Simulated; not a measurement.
# Single-point calculation, with input and output: Sn

- system: Sn (C2/m, 2 atoms in the cell)
- method: DFT PBE, scalar-relativistic, plane waves, PAW, no spin polarisation

The structure derives from an entry of the Crystallography Open Database. It belongs to a series of runs on one base structure; here: atom 1 (Sn) moved by (-0.300, -0.300) A along x and z. Figures and captions count atoms from 1; the log counts them from 0 in places.

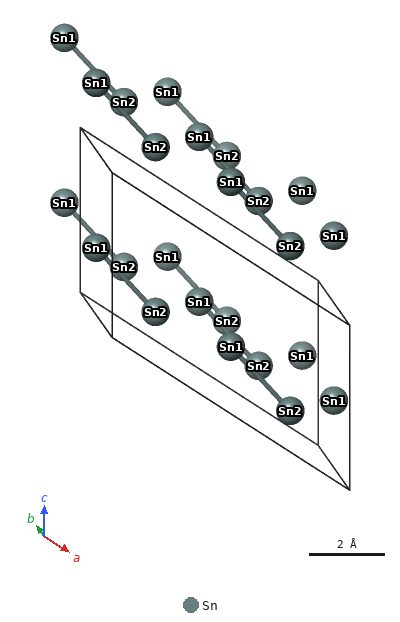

The structure as given in the input (ball-and-stick view of the cell 2 times as large as that of the calculation, set on its symmetry axes, repeated 1 × 2 × 2, seen slightly off an axis; bonded neighbours outside the cell are drawn too; atoms are numbered from 1 in the order of the input). An atom can appear more than once, as a periodic image. Near neighbours in the periodic cell (some may lie outside the picture): Sn has 1 Sn at 2.48 Å.

## The input
```yaml
crystal:
  lattice:
    - [0.0, 3.2456, 3.2456]
    - [3.2456, 0.0, 3.2456]
    - [3.2456, 3.2456, 0.0]
  atoms:
    - { symbol: Sn, position: [0.5, 0.4075671679, 0.5] }
    - { symbol: Sn, position: [0.75, 0.75, 0.75] }
basis:
  ecutwfc: 420
kpoints:
  mp_grid: { grid: [12, 12, 12] }
hamiltonian:
  xc: pbe
scf:
  occupations: { method: gaussian, width: 0.15 }
output:
  forces: true
  stress: true
  eigenvalues: true
```

Run on 1 thread of Intel Xeon (Granite Rapids), 192 GiB of memory available, shared host.

Command:
```bash
dft run input.yaml --threads 1 --pin off --max-ram 2560MiB --backend cpu --events-out ev --progress --plain --runs-dir out
```

## Log
```
Engine: dft, x86_64-unknown-linux-gnu
Pseudopotentials: kind: paw
Pseudopotential: Sn, paw, valence charge 14, recommended cutoff 420 eV (normal), Sn.paw
Functional definition: PBE
  parameter kappa = 0.804
  parameter beta = 0.06672455060314922
  exchange = pbe_x(kappa = kappa, mu = beta*pi^2/3)
  correlation = pbe_c(beta = beta)
Crystal: 2 atoms, lattice volume = 68.378 Å³
Basis set: ecut = 420 eV, 1363 PW (Γ), exchange–correlation on 64×64×64 points (8 copies of the dense FFT grid, shifted against one another)
Bands: 18, of which v1, the nominal top of the filled ones, is band 14 counted from 1 (13 counted from 0)
Symmetry: 4 space group operations
Space group: C2/m (ITA 12), of the structure as read, at distance tolerance 4.1e-5 Å
k-points: 476 of 1728
Non-local potential: Sn, projectors of the file, l = 0: 2, l = 1: 2, l = 2: 2, l = 3: 2
PAW form: soft (Blöchl's): semilocal exchange-correlation on the pseudo side does not see the compensation charge
PAW one-centre angular grid: Sn, 590 points (default); XC on 64 Gauss nodes
Initial density: superposition of atomic densities (neutral atoms: chi_scale 0, normalization atom), corrected by the library's trained network
Initial wavefunctions: pseudopotential atomic-orbital guess
Functional: x = pbe(κ = 0.804, μ = 0.2195149727645171), c = pbe(β = 0.06672455060314922)
SCF iter   1: F=—  HF=-12047.624271 eV  |F-HF|=—  |Δ(HF+E_count)|=         —  Δρ=1.14e-3  dr2=1.26e-3  ethr=1.77e-3  ⟨swp⟩=5.6  Hψ=43818  notcnv=0
preconditioner: auto → Kerker (q_TF=auto, 2.351 Å⁻¹)  [metal: Δε(μ)=0.036 eV  Ē_g=20.241 eV  σ=0.150 eV  W_gap=0.14  n_scr=14 (ndim 8)  ℏωp=23.8 eV  f_vac=0.075  D(μ)=0.39/eV (n_scr^D=0)]
SCF iter   2: F=—  HF=-12047.624364 eV  |F-HF|=—  |Δ(HF+E_count)|=   9.28e-5  Δρ=6.71e-4  dr2=4.75e-4  ethr=4.49e-6  ⟨swp⟩=2.7  Hψ=19398  notcnv=0
SCF iter   3: F=—  HF=-12047.624370 eV  |F-HF|=—  |Δ(HF+E_count)|=   5.98e-6  Δρ=2.07e-4  dr2=5.22e-5  ethr=1.70e-6  ⟨swp⟩=2.0  Hψ=10523  notcnv=0
SCF iter   4: F=—  HF=-12047.624358 eV  |F-HF|=—  |Δ(HF+E_count)|=   1.22e-5  Δρ=7.69e-5  dr2=9.44e-6  ethr=1.87e-7  ⟨swp⟩=3.0  Hψ=15289  notcnv=0
SCF iter   5: F=—  HF=-12047.624361 eV  |F-HF|=—  |Δ(HF+E_count)|=   3.18e-6  Δρ=3.81e-5  dr2=1.82e-6  ethr=3.37e-8  ⟨swp⟩=2.0  Hψ=10485  notcnv=0
SCF iter   6: F=—  HF=-12047.624363 eV  |F-HF|=—  |Δ(HF+E_count)|=   1.85e-6  Δρ=1.65e-5  dr2=2.15e-7  ethr=6.51e-9  ⟨swp⟩=2.0  Hψ=10514  notcnv=0
SCF iter   7: F=-12047.624363 eV  HF=-12047.624363 eV  |F-HF|=9.53e-10  |Δ(HF+E_count)|=   1.45e-7  Δρ=5.05e-6  dr2=2.17e-8  ethr=3.57e-10  ⟨swp⟩=6.0  Hψ=40787  notcnv=0
SCF 1 converged in 7 iterations: F = -12047.624363 eV  dr2 = 2.17e-8
  greatest PAW one-centre occupation: 0.991 electrons in one spin orbital (limit 2), on the Sn atom at site 1 (counted from 0), in its partial waves of l = 2
```

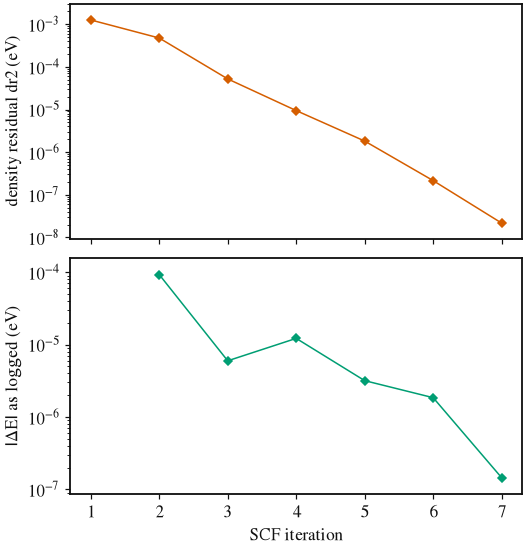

Convergence of the self-consistent field: density residual dr2 and size of the energy change against the SCF iteration. The residual falls at every step.

```
SCF converged after 7 iterations
Free energy (F): -12047.624363 eV
Harris-Foulkes:  -12047.624363 eV  (|F-HF|=9.53e-10)
Internal energy: -12047.619973 eV  (E = F + TS)
E sigma→0 (E₀):  -12047.622168 eV
Entropy (-TS):   -0.004390 eV (-2.195 meV/atom)
Fermi energy:    8.009063 eV
--- Per-component energies (eV) ---
  E_band       = -251.766793
  E_kinetic    = 375.749405
  E_local      = -2329.275678  (includes V_loc(G=0)·N_el)
  E_nonlocal   = -63.895473
  E_hartree    = 1336.079996
  E_xc         = -764.704434
  E_vxc        = -191.790567  (∫ρ·V_xc dr)
  E_paw        = -8275.170562  (= ΣΔE_a)
  E_vpaw       = -714.719671  (= ΣTr[D̂ρ^β])
  E_aug_tail   = -0.000001  (compensation charges beyond the density's cutoff)
  E_ewald      = -2326.403226
  E_smearing   = -0.004390  (= −TS)
  E_closure    = 0.000000  (closes the sum)
  Σ components = -12047.624363   (vs F -12047.624363, Δ=0.00e0)
--- Forces (eV/Å), atoms counted from 1 ---
  atom   1  Sn     2.56466011    -1.86547052     2.56466011
  atom   2  Sn    -2.56466011     1.86547052    -2.56466011
  max |Σ_I F_I| component: 0.00e0 eV/Å
--- Stress (GPa, compression-positive) ---
        5.393886      -7.723594       3.446394
       -7.723591       8.493795      -7.723591
        3.446394      -7.723594       5.393886
  P = ⅓ Tr σ = 6.4272 GPa (64.272 kbar)
--- Band table (eV; the first three rows and the last of 476) ---
  k-point 0: bands = ["-14.3284", "-14.0260", "-13.9763", "-13.9375", "-13.9103", "-13.6899", "-13.6714", "-13.6363", "-13.5893", "-13.5084", "-2.9072", "6.6842", "7.1720", "8.0406", "8.8741", "9.3282", "9.7153", "11.1392"]
  k-point 1: bands = ["-14.3321", "-14.0257", "-13.9912", "-13.9266", "-13.9056", "-13.6927", "-13.6717", "-13.6343", "-13.5896", "-13.5024", "-2.8427", "6.0449", "6.9695", "8.2504", "8.8584", "9.3001", "10.1216", "11.3118"]
  k-point 2: bands = ["-14.3418", "-14.0302", "-14.0097", "-13.9209", "-13.8865", "-13.7004", "-13.6709", "-13.6280", "-13.5904", "-13.4878", "-2.6524", "4.8775", "6.7069", "8.1535", "8.5343", "9.6706", "10.9337", "11.7854"]
  k-point 475: bands = ["-14.3233", "-14.0119", "-13.9622", "-13.9398", "-13.8106", "-13.7645", "-13.6657", "-13.6645", "-13.6110", "-13.5107", "-1.7510", "2.7035", "6.0701", "7.0687", "7.1934", "9.9640", "11.5535", "13.0798"]
```

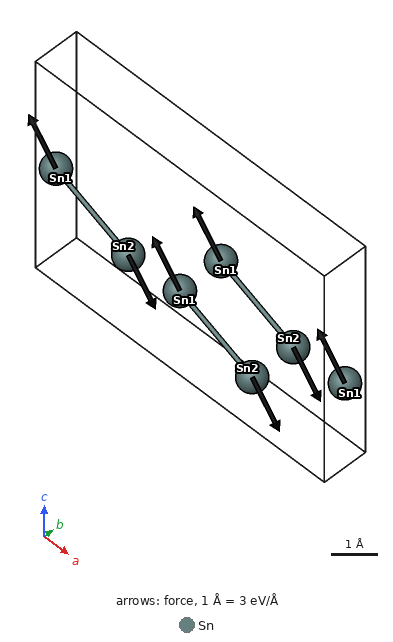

Forces on the atoms as black arrows (ball-and-stick view of the cell 2 times as large as that of the calculation, set on its symmetry axes, seen slightly off an axis; bonded neighbours outside the cell are drawn too; atoms are numbered from 1 in the order of the input). The largest act on Sn1, Sn2 (4.08 eV/Å). The geometry is not a stationary point of this energy.

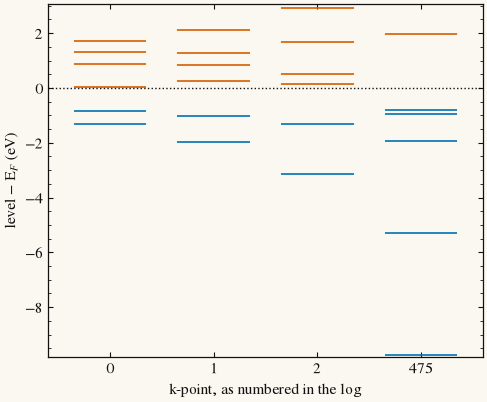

Kohn–Sham levels near the Fermi level (dotted) at the few k-points that the log prints; levels within 0.02 eV of each other stand side by side. The system is metallic on the full mesh.

## Results in brief

```tsv
quantity	value
outcome	converged
space group (tolerance 0.01 Å)	C2/m (12)
electrons treated	28
free energy	−12047.6244 eV
Fermi energy	8.009 eV
gap on the k-point mesh	none (metallic)
pressure	6.43 GPa
largest force (length of the vector)	4.079 eV/Å
wall time	15 s
peak memory	0.71 GiB
```

The cell is under a pressure of 6.4 GPa at this level, so it is not at its volume of zero pressure.
